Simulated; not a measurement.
## Electronic structure of AlGaN$_{2}$ in real space

```yaml
crystal:
  lattice:
    - [-3.11910, 0.00000, 0.00000]
    - [0.00000, 5.40244, 0.00000]
    - [1.55955, -2.70122, -5.05305]
  atoms:
    - { symbol: Al, position: [0.00041, 0.99337, 0.00199] }
    - { symbol: Al, position: [0.50012, 0.50715, 0.99907] }
    - { symbol: Ga, position: [0.27729, 0.92782, 0.52458] }
    - { symbol: Ga, position: [0.72555, 0.40836, 0.48111] }
    - { symbol: N, position: [0.45114, 0.11762, 0.90087] }
    - { symbol: N, position: [0.93595, 0.60280, 0.87331] }
    - { symbol: N, position: [0.17519, 0.17842, 0.37156] }
    - { symbol: N, position: [0.69795, 0.69472, 0.37472] }
```

Space group P1; a cell that goes back to a database of computed crystals (as listed there, or changed since), not necessarily the ambient phase; not relaxed (largest force 1.1 eV/Å).

Level of theory: DFT LDA, scalar-relativistic, plane waves, PAW.

In a PAW calculation such maps are meaningful between the atoms, not at the nuclei.

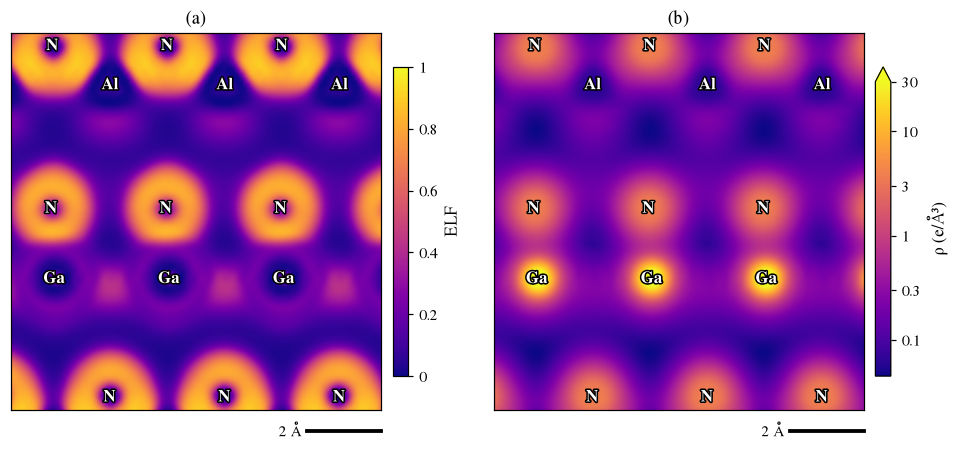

Figure 1. (a) ELF; (b) valence charge density (pseudo) on the (011) plane of the conventional cell.

### Interpret the plot.

- The section cuts through Al, Ga and N sites.
- Al–N (1.89 Å): ρ is about 0.69 e/Å³ halfway; the ELF peaks at about 0.90 between the atoms; a shared but strongly polarised pair.
- Ga–N (1.93 Å): ρ is about 0.77 e/Å³ halfway; the ELF peaks at about 0.85 in the valence shell of N, 0.7 Å from its nucleus, and is about 0.50 at the midpoint.
- Between the atoms the lowest density in this plane is 0.04 e/Å³.

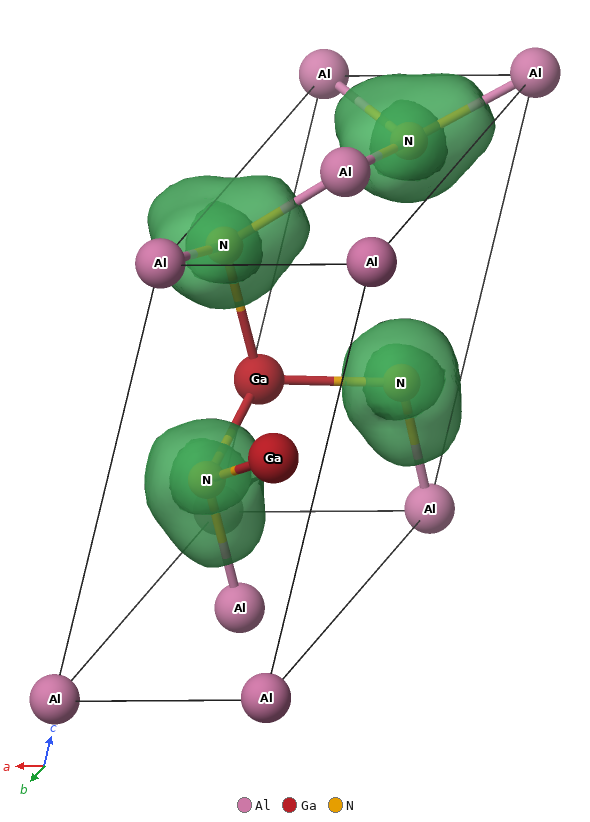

Figure 2. Isosurface of the electron localisation function at 0.75 (green), seen at an oblique angle. Only the valence region is drawn (cores and ρ < 0.01 e/Å³ removed). Sticks mark near contacts.

### What do the ELF domains correspond to?

The ELF exceeds this value in four regions on N in which the atom's valence shell and bonds are merged, counted in one cell of 8 atoms. Any copies at cell faces, edges or corners count once. Profiles from the grid: Al–N (1.87 Å): the ELF peaks at about 0.90 between the atoms; a shared but strongly polarised pair. Ga–N (1.90 Å): the ELF peaks at about 0.85 in the valence shell of N, 0.7 Å from its nucleus, and is about 0.50 at the midpoint.

### Does the calculation make it a metal, or give it a gap?

It is gapped, with a Kohn–Sham gap of 3.0 eV at the computed k-points, an upper bound to the gap of this method.

Time and hardware: the LDA single point behind this (8 atoms in its input) took 21 s (wall time) on 2 threads of AMD EPYC 9R45 (Zen 5), with a peak memory of 0.96 GiB. Command: `dft run input.yaml --threads 2 --pin off --max-ram 4096MiB --backend cpu --events-out ev --progress --plain --runs-dir out`. The host was shared, so the time is rough. The program was a development build.
